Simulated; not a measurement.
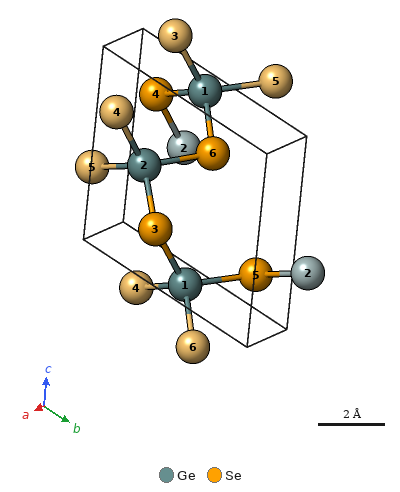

*The structure (ball-and-stick view of the reduced cell, seen at an oblique angle; neighbours outside the cell are drawn fainter; atoms are numbered from 1 in the order of the input).*

Near neighbours in the crystal (not all of them lie inside the picture): Ge has 4 Se at 2.40 Å; Se has 2 Ge at 2.40 Å.

GeSe2: band-structure calculation

- system: GeSe2 (I-42d, 6 atoms in the cell)
- method: DFT PBE, scalar-relativistic, plane waves, PAW, no spin polarisation

The structure derives from an entry of the Crystallography Open Database. Figures and captions count atoms from 1; the log counts them from 0 in places.

## Output
```
scf.n_extra_bands = 19 over 46 filled bands (N_el = 92.0): the run solves 65 bands
Engine: dft, aarch64-unknown-linux-gnu
Pseudopotentials: kind: paw
Pseudopotential: Ge, paw, valence charge 14, recommended cutoff 420 eV (normal), Ge.paw
Pseudopotential: Se, paw, valence charge 16, recommended cutoff 420 eV (normal), Se.paw
Functional definition: PBE
  parameter kappa = 0.804
  parameter beta = 0.06672455060314922
  exchange = pbe_x(kappa = kappa, mu = beta*pi^2/3)
  correlation = pbe_c(beta = beta)
Crystal: 6 atoms, lattice volume = 177.763 Å³
Basis set: ecut = 420 eV, 3433 PW (Γ), exchange–correlation on 90×90×90 points (8 copies of the dense FFT grid, shifted against one another)
Bands: 65, of which v1, the nominal top of the filled ones, is band 46 counted from 1 (45 counted from 0)
Symmetry: 4 space group operations
Space group: I-4 (ITA 82), of the structure as read, at distance tolerance 5.6e-5 Å
k-points: 78 of 512 (time reversal used)
Non-local potential: Ge, projectors of the file, l = 0: 2, l = 1: 2, l = 2: 3, l = 3: 1
Non-local potential: Se, projectors of the file, l = 0: 2, l = 1: 2, l = 2: 3, l = 3: 1
PAW form: soft (Blöchl's): semilocal exchange-correlation on the pseudo side does not see the compensation charge
PAW one-centre angular grid: Ge, 590 points (default); XC on 64 Gauss nodes
PAW one-centre angular grid: Se, 590 points (default); XC on 64 Gauss nodes
Initial density: superposition of atomic densities (neutral atoms: chi_scale 0, normalization atom), corrected by the library's trained network
Initial wavefunctions: pseudopotential atomic-orbital guess
Functional: x = pbe(κ = 0.804, μ = 0.2195149727645171), c = pbe(β = 0.06672455060314922)
SCF iter   1: F=—  HF=-30467.831309 eV  |F-HF|=—  |Δ(HF+E_count)|=         —  Δρ=1.06e-3  dr2=1.73e-3  ethr=1.77e-3  ⟨swp⟩=5.9  Hψ=20023  notcnv=0  defer=265
preconditioner: auto → Resta (q_TF=auto, 2.445 Å⁻¹)  ε∞=2.6  [insulator: Δε(μ)=1.642 eV  Ē_g=12.395 eV  σ=0.050 eV  W_gap=1.00  n_scr=50 (ndim 8)  ℏωp=15.8 eV  f_vac=0.172  D(μ)=0.00/eV (n_scr^D=0)  ε∞_Penn≈2.6]
SCF iter   2: F=—  HF=-30467.830823 eV  |F-HF|=—  |Δ(HF+E_count)|=   4.87e-4  Δρ=6.51e-4  dr2=4.67e-4  ethr=1.88e-6  ⟨swp⟩=2.0  Hψ=7878  notcnv=0  defer=552
SCF iter   3: F=—  HF=-30467.831057 eV  |F-HF|=—  |Δ(HF+E_count)|=   2.35e-4  Δρ=2.58e-4  dr2=8.31e-5  ethr=5.08e-7  ⟨swp⟩=2.0  Hψ=6179  notcnv=0  defer=552
SCF iter   4: F=—  HF=-30467.831258 eV  |F-HF|=—  |Δ(HF+E_count)|=   2.01e-4  Δρ=8.04e-5  dr2=1.01e-5  ethr=9.04e-8  ⟨swp⟩=2.0  Hψ=5399  notcnv=0  defer=552
SCF iter   5: F=—  HF=-30467.831276 eV  |F-HF|=—  |Δ(HF+E_count)|=   1.74e-5  Δρ=2.91e-5  dr2=1.21e-6  ethr=1.10e-8  ⟨swp⟩=2.0  Hψ=6179  notcnv=0  defer=552
SCF iter   6: F=—  HF=-30467.831275 eV  |F-HF|=—  |Δ(HF+E_count)|=   2.77e-7  Δρ=8.65e-6  dr2=1.53e-7  ethr=1.31e-9  ⟨swp⟩=2.0  Hψ=7739  notcnv=0  defer=552
SCF iter   7: F=-30467.831276 eV  HF=-30467.831275 eV  |F-HF|=2.27e-8  |Δ(HF+E_count)|=   1.03e-7  Δρ=2.46e-6  dr2=1.28e-8  ethr=1.09e-10  ⟨swp⟩=14.8  Hψ=36576  notcnv=0
SCF 1 converged in 7 iterations: F = -30467.831276 eV  dr2 = 1.28e-8
  greatest PAW one-centre occupation: 1.000 electrons in one spin orbital (limit 2), on the Se atom at site 4 (counted from 0), in its partial waves of l = 2
```

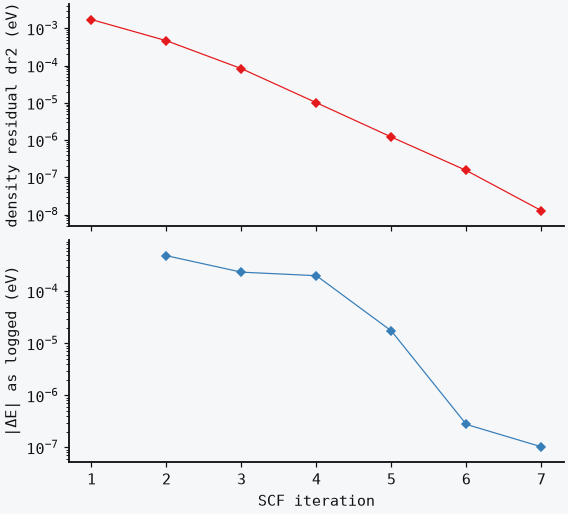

*Convergence of the self-consistent field: density residual dr2 and size of the energy change against the SCF iteration.*

The residual falls at every step.

```
NSCF: frozen V_eff on 130 k-points
NSCF: frozen V_eff on 242 k-points
SCF converged after 7 iterations
Free energy (F): -30467.831276 eV
Harris-Foulkes:  -30467.831275 eV  (|F-HF|=2.27e-8)
Internal energy: -30467.831276 eV  (E = F + TS)
E sigma→0 (E₀):  -30467.831276 eV
Fermi energy:    5.707815 eV
--- Per-component energies (eV) ---
  E_band       = -2088.607825
  E_kinetic    = 691.025316
  E_local      = -16766.992384  (includes V_loc(G=0)·N_el)
  E_nonlocal   = -1543.205343
  E_hartree    = 7900.745761
  E_xc         = -564.664525
  E_vxc        = -517.320991  (∫ρ·V_xc dr)
  E_paw        = -11687.066247  (= ΣΔE_a)
  E_vpaw       = 246.388912  (= ΣTr[D̂ρ^β])
  E_aug_tail   = -0.001680  (compensation charges beyond the density's cutoff)
  E_ewald      = -8497.672173
  E_smearing   = -0.000000  (= −TS)
  E_closure    = -0.000000  (closes the sum)
  Σ components = -30467.831276   (vs F -30467.831276, Δ=0.00e0)
--- Forces (eV/Å), atoms counted from 1 ---
  atom   1  Ge     0.00000000     0.00000000     0.00000000
  atom   2  Ge     0.00000000     0.00000000     0.00000000
  atom   3  Se    -0.00060105    -0.00045350    -0.00029584
  atom   4  Se    -0.00045350     0.00060105     0.00029584
  atom   5  Se     0.00060105     0.00045350    -0.00029584
  atom   6  Se     0.00045350    -0.00060105     0.00029584
  max |Σ_I F_I| component: 7.61e-17 eV/Å
--- Stress (GPa, compression-positive) ---
       -0.003968       0.000000      -0.000000
       -0.000000      -0.003968      -0.000000
       -0.000000      -0.000000      -0.006165
  P = ⅓ Tr σ = -0.0047 GPa (-0.047 kbar)
--- Band table (eV; the first three rows and the last of 78) ---
  k-point 0: bands = ["-42.1353", "-42.1352", "-42.1352", "-42.1350", "-42.1345", "-42.1342", "-42.1341", "-42.1341", "-41.9848", "-41.9846", "-41.9846", "-41.9845", "-41.9288", "-41.9288", "-41.9287", "-41.9287", "-41.8976", "-41.8976", "-41.8976", "-41.8976", "-19.7552", "-19.7475", "-19.7475", "-19.7448", "-19.7362", "-19.7362", "-19.7189", "-19.7164", "-19.7155", "-19.7121", "-8.9418", "-7.1780", "-7.1780", "-6.8251", "-3.9539", "-0.8961", "0.6070", "0.6070", "1.4523", "1.8323", "3.2215", "3.2215", "3.3210", "4.5297", "4.5297", "4.8872", "6.5711", "7.3844", "7.6946", "9.2797", "9.2797", "9.8464", "11.4320", "11.6918", "11.6918", "12.6817", "13.3612", "13.6742", "14.0436", "14.0436", "14.2348", "15.7129", "15.8971", "16.4385", "16.4385"]
  k-point 1: bands = ["-42.1353", "-42.1352", "-42.1352", "-42.1350", "-42.1344", "-42.1342", "-42.1341", "-42.1341", "-41.9848", "-41.9846", "-41.9846", "-41.9845", "-41.9288", "-41.9288", "-41.9287", "-41.9287", "-41.8977", "-41.8976", "-41.8976", "-41.8976", "-19.7550", "-19.7481", "-19.7470", "-19.7443", "-19.7366", "-19.7366", "-19.7188", "-19.7162", "-19.7157", "-19.7122", "-8.8806", "-7.2685", "-7.1943", "-6.8563", "-3.8395", "-1.0843", "0.6637", "0.7847", "1.5540", "1.7886", "3.2243", "3.2676", "3.4337", "4.1965", "4.4821", "4.7386", "6.8787", "7.4415", "7.9334", "9.1302", "9.3412", "9.9141", "11.2158", "11.2608", "12.2134", "12.4351", "13.3710", "13.4106", "13.8625", "14.0518", "14.5408", "15.0501", "15.4548", "16.2886", "16.8129"]
  k-point 2: bands = ["-42.1353", "-42.1352", "-42.1351", "-42.1350", "-42.1344", "-42.1342", "-42.1342", "-42.1341", "-41.9847", "-41.9846", "-41.9846", "-41.9846", "-41.9288", "-41.9288", "-41.9287", "-41.9287", "-41.8977", "-41.8977", "-41.8976", "-41.8976", "-19.7545", "-19.7494", "-19.7457", "-19.7431", "-19.7378", "-19.7375", "-19.7184", "-19.7160", "-19.7155", "-19.7125", "-8.7050", "-7.4952", "-7.2258", "-6.9504", "-3.5334", "-1.5186", "0.8657", "1.1633", "1.6452", "1.7961", "3.0446", "3.2943", "3.7132", "4.1304", "4.3603", "4.4157", "7.0892", "7.3628", "8.4161", "9.0910", "9.5879", "9.6990", "10.4436", "11.2673", "12.0586", "12.5699", "13.0760", "13.4087", "13.7593", "14.2322", "14.3058", "14.8203", "15.0460", "16.1375", "16.2770"]
  k-point 77: bands = ["-42.1352", "-42.1352", "-42.1351", "-42.1351", "-42.1343", "-42.1343", "-42.1341", "-42.1341", "-41.9847", "-41.9847", "-41.9846", "-41.9846", "-41.9288", "-41.9288", "-41.9287", "-41.9287", "-41.8976", "-41.8976", "-41.8976", "-41.8976", "-19.7500", "-19.7499", "-19.7487", "-19.7487", "-19.7349", "-19.7349", "-19.7177", "-19.7175", "-19.7141", "-19.7139", "-8.1105", "-8.1102", "-7.2313", "-7.2313", "-2.4895", "-2.4891", "1.3253", "1.3253", "2.7850", "2.7857", "2.8777", "2.8777", "3.1239", "3.1245", "4.5259", "4.5259", "6.5295", "6.5295", "7.9501", "7.9501", "9.4507", "9.4515", "11.5058", "11.5058", "11.7123", "11.7134", "13.3746", "13.3746", "14.6439", "14.6449", "15.5074", "15.5082", "15.9591", "15.9601", "16.8879"]
--- Löwdin populations: 6 sites ---
  site symbol       q [e]
     0     Ge     13.5684
     1     Ge     13.5684
     2     Se     16.1461
     3     Se     16.1461
     4     Se     16.1461
     5     Se     16.1461
  spilling = 0.003032 (of n_electrons = 92.000000)
--- Bader charges: 6 sites ---
  site symbol  charge [e]  shift [e]
     0     Ge      0.9127     0.0012
     1     Ge      0.9127     0.0012
     2     Se     -0.4564     0.0006
     3     Se     -0.4564     0.0006
     4     Se     -0.4564     0.0006
     5     Se     -0.4564     0.0006
  estimated error of the sums over rays = 4.7e-4 e
```

## File populations.tsv
```
# site	symbol	l	j	q
# orbitals = lowdin
# n_electrons = 92.000000
# spilling = 0.003032
0	Ge	0_4S	-	1.348170
0	Ge	1_4P	-	2.221949
0	Ge	2_3D	-	9.998272
1	Ge	0_4S	-	1.348196
1	Ge	1_4P	-	2.221894
1	Ge	2_3D	-	9.998272
2	Se	0_4S	-	1.823032
2	Se	1_4P	-	4.323275
2	Se	2_3D	-	9.999777
3	Se	0_4S	-	1.823032
3	Se	1_4P	-	4.323275
3	Se	2_3D	-	9.999777
4	Se	0_4S	-	1.823032
4	Se	1_4P	-	4.323275
4	Se	2_3D	-	9.999777
5	Se	0_4S	-	1.823032
5	Se	1_4P	-	4.323275
5	Se	2_3D	-	9.999777
```

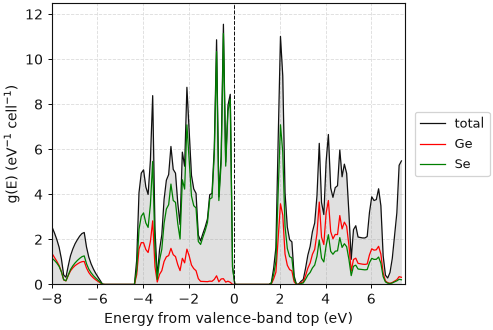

*Density of states (projected on Löwdin-orthogonalised atomic shells), with energies from the valence-band top.*

There is a gap of 1.64 eV on the k-point mesh.

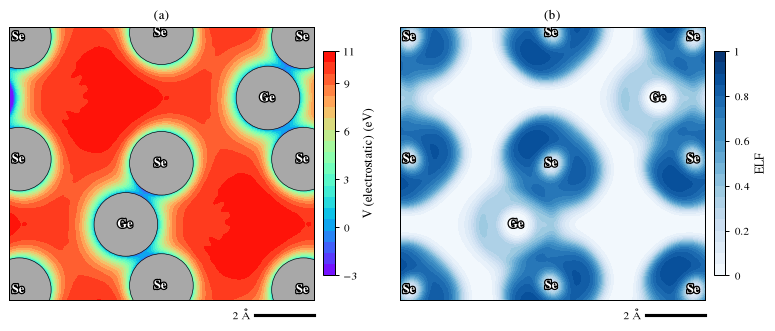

*(a) electrostatic potential (local pseudopotential plus Hartree) felt by an electron; (b) ELF on the (110) plane of the conventional cell. Grey discs, where drawn, cover atomic cores.*

Atoms in the plane: Ge and Se. Ge–Se (2.40 Å): the ELF is about 0.75 at the midpoint. Outside the cores the potential energy rises away from the atoms and is highest about 2.5 Å from the nearest atoms; outside the discs it spans about 13 eV, and its zero is arbitrary. The plotted fields are those of the smooth pseudo-waves, so they aren't physical inside the PAW spheres.

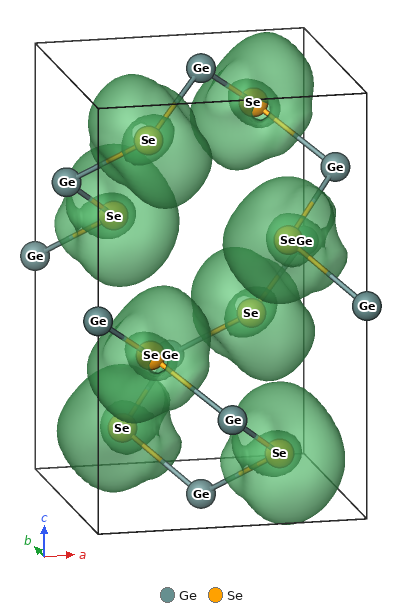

*Isosurface of the electron localisation function at 0.65 (green), seen slightly off an axis. Core shells and regions of very low density are left out. Sticks mark near contacts. The outline is the cell set on symmetry axes.*

Values along some short contacts: Ge–Se (2.40 Å): the ELF is about 0.75 at the midpoint.

The run was set up as follows.

## The input
```yaml
crystal:
  lattice:
    - [-3.0349760914, 3.0349760914, 4.8247191893]
    - [3.0349760914, -3.0349760914, 4.8247191893]
    - [3.0349760914, 3.0349760914, -4.8247191893]
  atoms:
    - { symbol: Ge, position: [0.5, 0.5, 0.0] }
    - { symbol: Ge, position: [0.25, 0.75, 0.5] }
    - { symbol: Se, position: [0.3750525613, 0.858577994, -0.0164116695] }
    - { symbol: Se, position: [0.141422006, 0.1250103365, 0.5164745673] }
    - { symbol: Se, position: [0.8749896635, 0.3914642308, 1.0164116695] }
    - { symbol: Se, position: [0.6085357692, 0.6249474387, 0.4835254327] }
basis:
  ecutwfc: 420
  ecutrho_ratio: 4
kpoints:
  mp_grid: { grid: [8, 8, 8] }
  band_path:
    path:
      - [[0.0, 0.0, 0.0], [0.0, 0.0, 0.5], [0.25, 0.25, 0.25], [0.0, 0.5, 0.0], [0.0, 0.0, 0.0], [0.5, 0.5, -0.5], [0.34892509, 0.65107491, -0.34892509]]
      - [[-0.34892509, 0.34892509, 0.34892509], [0.0, 0.0, 0.0]]
      - [[0.0, 0.0, 0.5], [-0.19785019, 0.19785019, 0.5]]
      - [[0.5, 0.5, -0.19785019], [0.5, 0.5, -0.5]]
    npoints: 14
hamiltonian:
  xc: pbe
scf:
  occupations: { method: gaussian, width: 0.05 }
  n_extra_bands: 19
output:
  forces: true
  stress: true
  eigenvalues: true
  populations: true
  dos: { projected: true, de: 0.02, nscf_kmesh: { grid: [12, 12, 12] } }
  bader: true
  write_density: true
  write_potential: true
  elf: true
  volumetric_format: npy
```

Command:
```bash
dft run input.yaml --threads 4 --pin off --max-ram 7168MiB --backend cpu --events-out ev --progress --plain --runs-dir out
```

## Results in brief

| quantity | value |
| --- | --- |
| outcome | converged |
| space group (tolerance 0.01 Å) | I-42d (122) |
| electrons treated | 92 |
| free energy | −30467.8313 eV |
| Fermi energy | 5.708 eV |
| gap on the k-point mesh | 1.64 eV |
| gap on the band path | 1.62 eV |
| pressure | 0.00 GPa |
| largest force (length of the vector) | 0.001 eV/Å |
| hardware | 4 threads of Arm Neoverse V2, 24 GiB of memory available, shared host |
| wall time | 2.3 min (CPU time 9.1 min) |
| peak memory | 1.8 GiB |
